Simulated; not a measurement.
# AlGaP2: 6 runs along one coordinate

System: AlGaP2 (P-4m2, 4 atoms in the cell).
Method: Kohn-Sham DFT of a periodic cell, PBEsol, built-in PAW, no spin polarisation.

The 6 runs differ only in the geometry, by an even scaling of the cell at fixed fractional positions. The structure derives from a Materials Project entry.

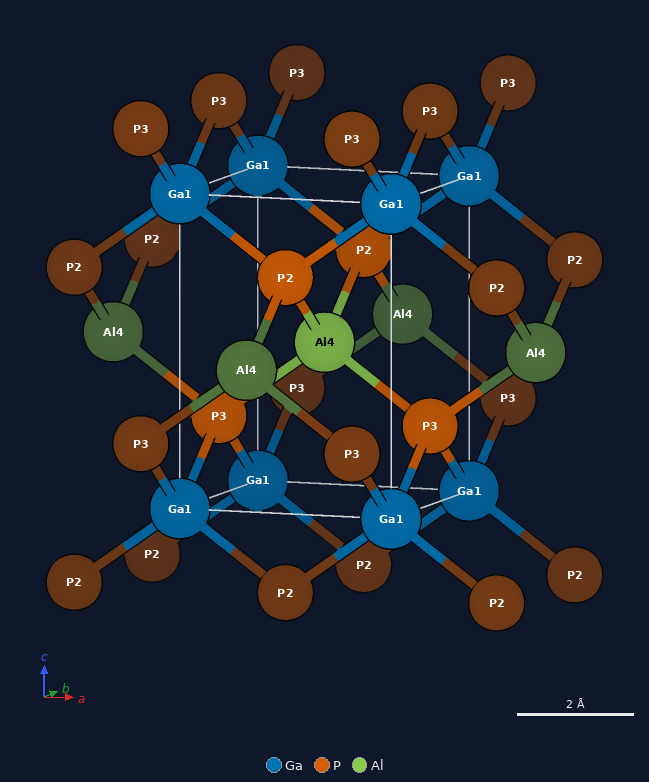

Figure 1. The structure of run 4 (ball-and-stick view of the cell of the calculation, seen slightly off an axis; neighbours outside the cell are drawn fainter; atoms are numbered from 1 in the order of the input).

### Input of run 4
```yaml
crystal:
  lattice:
    - [3.8910923731, 0.0, 0.0]
    - [0.0, 3.8910923731, 0.0]
    - [0.0, 0.0, 5.491738716]
  atoms:
    - { symbol: Ga, position: [0.0, 0.0, 0.0] }
    - { symbol: P, position: [0.5, 0.0, 0.7496088] }
    - { symbol: P, position: [0.0, 0.5, 0.2503912] }
    - { symbol: Al, position: [0.5, 0.5, 0.5] }
hamiltonian:
  xc: pbesol
  pseudopotentials: { kind: paw }
kpoints:
  mp_grid: { grid: [7, 7, 5] }
scf:
  occupations: { method: fermi_dirac, width: 0.05 }
output:
  forces: true
  stress: true
  eigenvalues: true
```

Command:
```bash
dft run input.yaml --threads 2 --pin off --max-ram 5632MiB --backend cpu --events-out ev --progress --plain --runs-dir out
```

Lattice vectors (Å) and fractional positions of run 4:
```
   3.891092    0.000000    0.000000
   0.000000    3.891092    0.000000
   0.000000    0.000000    5.491739
Ga  0.000000  0.000000  0.000000
P   0.500000  0.000000  0.749609
P   0.000000  0.500000  0.250391
Al  0.500000  0.500000  0.500000
```

Run 2 differs from it as follows:
```diff
-    - [3.8910923731, 0.0, 0.0]
-    - [0.0, 3.8910923731, 0.0]
-    - [0.0, 0.0, 5.491738716]
+    - [3.8395486567, 0.0, 0.0]
+    - [0.0, 3.8395486567, 0.0]
+    - [0.0, 0.0, 5.4189918892]
```

### Results, with one run withheld

```csv
run,volume per atom (Å³),"free energy per atom, from the lowest run given (meV)",pressure (GPa),gap on the mesh (eV)
1,19.157,19.08,5.64,1.39
2,19.972,?,?,?
3,20.379,0.00,−0.33,1.50
4,20.787,2.91,−1.93,1.54
5,21.195,9.69,−3.37,1.56
6,21.602,19.94,−4.67,1.59
```

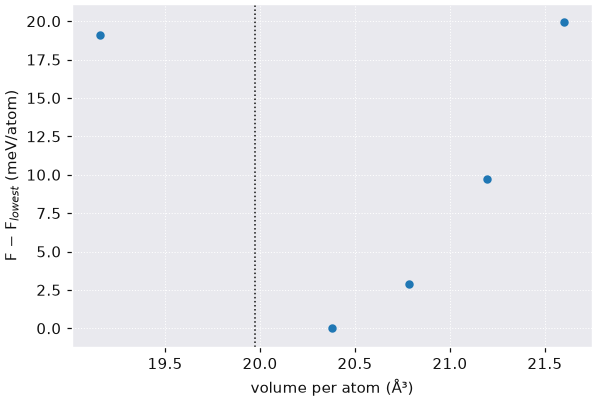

Figure 2. Free energy per atom of the runs given; the dotted line marks run 2.

Fit the runs given and predict run 2.

A cubic polynomial in V^(−2/3) (the Birch–Murnaghan form), fitted to the 5 runs given, misses them by under 0.01 meV per atom. With x = V^(−2/3) − 0.13310 Å⁻², it reads F = 1.0208 − 1723.7 x + 6.7546e+05 x² + 7.0439e+05 x³ (meV per atom). At run 2 it gives 1.40 meV per atom, and the run itself gives 1.39. The slope of the fit gives a pressure −dF/dV of 1.46 GPa there, and the run prints 1.46 GPa. The fit has its minimum at 20.302 Å³ per atom, where V d²F/dV² gives 85.9 GPa. Cell shape and fractional positions are held, so this is the stiffness under even scaling; the relaxed bulk modulus wasn't computed. The gap on the mesh goes, without turning, from 1.39 eV in run 1 to 1.59 eV in run 6; run 2 has 1.47 eV. These are gaps of this functional on this mesh, which can miss the band edges; they aren't the measured gap.

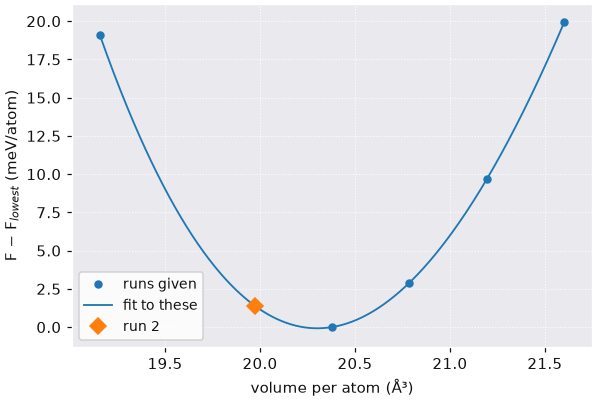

Figure 3. The fit and the withheld run.

### Output, shortened to warnings, some set-up lines, iterations and results (run 2)
```
Basis set: ecut = 420 eV, 1539 PW (Γ), exchange–correlation on 54×54×80 points (8 copies of the dense FFT grid, shifted against one another)
Symmetry: 8 space group operations
k-points: 30 of 245 (time reversal used)
Initial density: superposition of atomic densities (neutral atoms: chi_scale 0, normalization atom), corrected by the library's trained network
[...]
SCF iter   1: F=—  HF=-5749.776596 eV  |F-HF|=—  |Δ(HF+E_count)|=         —  Δρ=4.18e-3  dr2=2.22e-2  ethr=1.77e-3  ⟨swp⟩=6.9  Hψ=3161  notcnv=0
SCF iter   2: F=—  HF=-5749.767956 eV  |F-HF|=—  |Δ(HF+E_count)|=   8.64e-3  Δρ=1.32e-3  dr2=1.21e-3  ethr=8.53e-5  ⟨swp⟩=2.7  Hψ=1224  notcnv=0
SCF iter   3: F=—  HF=-5749.767839 eV  |F-HF|=—  |Δ(HF+E_count)|=   1.18e-4  Δρ=4.60e-4  dr2=2.03e-4  ethr=4.64e-6  ⟨swp⟩=2.0  Hψ=898  notcnv=0
SCF iter   4: F=—  HF=-5749.767834 eV  |F-HF|=—  |Δ(HF+E_count)|=   5.12e-6  Δρ=2.36e-4  dr2=5.86e-5  ethr=7.79e-7  ⟨swp⟩=2.0  Hψ=900  notcnv=0
SCF iter   5: F=—  HF=-5749.767822 eV  |F-HF|=—  |Δ(HF+E_count)|=   1.17e-5  Δρ=6.03e-5  dr2=4.58e-6  ethr=2.25e-7  ⟨swp⟩=2.1  Hψ=896  notcnv=0
SCF iter   6: F=—  HF=-5749.767822 eV  |F-HF|=—  |Δ(HF+E_count)|=   2.19e-7  Δρ=2.45e-5  dr2=3.45e-7  ethr=1.76e-8  ⟨swp⟩=2.3  Hψ=687  notcnv=0
SCF iter   7: F=-5749.767822 eV  HF=-5749.767822 eV  |F-HF|=8.56e-9  |Δ(HF+E_count)|=   1.74e-7  Δρ=4.16e-6  dr2=9.50e-9  ethr=3.85e-10  ⟨swp⟩=7.2  Hψ=2535  notcnv=0
SCF 1 converged in 7 iterations: F = -5749.767822 eV  dr2 = 9.50e-9
SCF converged after 7 iterations
Free energy (F): -5749.767822 eV
Harris-Foulkes:  -5749.767822 eV  (|F-HF|=8.56e-9)
Internal energy: -5749.767822 eV  (E = F + TS)
E sigma→0 (E₀):  -5749.767822 eV
Entropy (-TS):   -0.000000 eV (-0.000 meV/atom)
Fermi energy:    6.890282 eV
--- Per-component energies (eV) ---
  E_band       = -60.449924
  E_kinetic    = 280.805258
  E_local      = -2573.361360  (includes V_loc(G=0)·N_el)
  E_nonlocal   = 505.368689
  E_hartree    = 1183.441151
  E_xc         = -230.642664
  E_vxc        = -209.574215  (∫ρ·V_xc dr)
  E_paw        = -3512.939324  (= ΣΔE_a)
  E_vpaw       = -430.570018  (= ΣTr[D̂ρ^β])
  E_aug_tail   = -0.000109  (compensation charges beyond the density's cutoff)
  E_ewald      = -1403.413771
  E_core_change = 0.974309  (= ΣΔE_core)
  E_smearing   = -0.000000  (= −TS)
  E_closure    = 0.000000  (closes the sum)
  Σ components = -5749.767822   (vs F -5749.767822, Δ=0.00e0)
--- Forces (eV/Å), atoms counted from 1 ---
  atom   1  Ga    -0.00000000     0.00000000     0.00000000
  atom   2  P      0.00000000     0.00000000     0.06087091
  atom   3  P      0.00000000     0.00000000    -0.06087091
  atom   4  Al    -0.00000000     0.00000000     0.00000000
  max |Σ_I F_I| component: 6.94e-17 eV/Å
--- Stress (GPa, compression-positive) ---
        1.453120       0.000000      -0.000000
        0.000000       1.453120       0.000000
       -0.000000       0.000000       1.461854
  P = ⅓ Tr σ = 1.4560 GPa (14.560 kbar)
```
